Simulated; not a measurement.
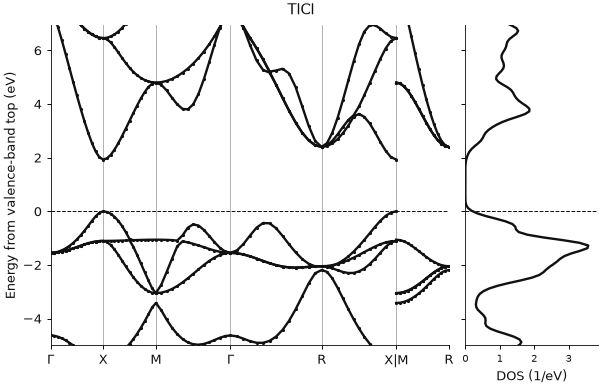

Band structure and density of states. Energies are counted from the top of the valence band. The DOS curve is built from the levels of the k mesh with Gaussians 0.55 eV wide, which also blur the band edges; ripples of that width can come from the mesh.

System: CsCl-type TlCl, space group Pm-3m (No. 221), 2 atoms in the cell; cubic a = 3.834 Å.

PBEsol, built-in PAW, no spin polarisation, no spin-orbit coupling, 7×7×7 k mesh, 420 eV cutoff, Fermi-Dirac smearing of 0.05 eV.

Question: Is there a gap? Give its size, its kind and where the band edges lie.

Answer: The material is gapped. The gap along this path is 1.93 eV and direct: both edges lie at X.

Question: What are the direct gaps at R, M and X?

Answer: The direct gaps are 4.45 eV at R, 5.86 eV at M and 1.93 eV at X.

Question: Where is the tallest peak of the filled states in the window?

Answer: Within the window shown, the tallest peak of the filled states lies 1.3 eV under the valence-band top, at about 3.6 states per eV and cell.

Question: How many bands meet at the valence-band top?

Answer: The top valence level at X is a single band, not degenerate (spin aside).

Spin-orbit coupling is left out, which matters for Tl. The PAW data sets were made with another functional.

Time and hardware: the PBEsol band structure behind this (2 atoms in its input) took 1.4 s of wall time on 2 threads of Arm Neoverse V2. Launch command: `dft run input.yaml --threads 2 --pin off --max-ram 5632MiB --backend cpu --events-out ev --progress --plain --runs-dir out`. The host was shared with other jobs. The program was a development build.
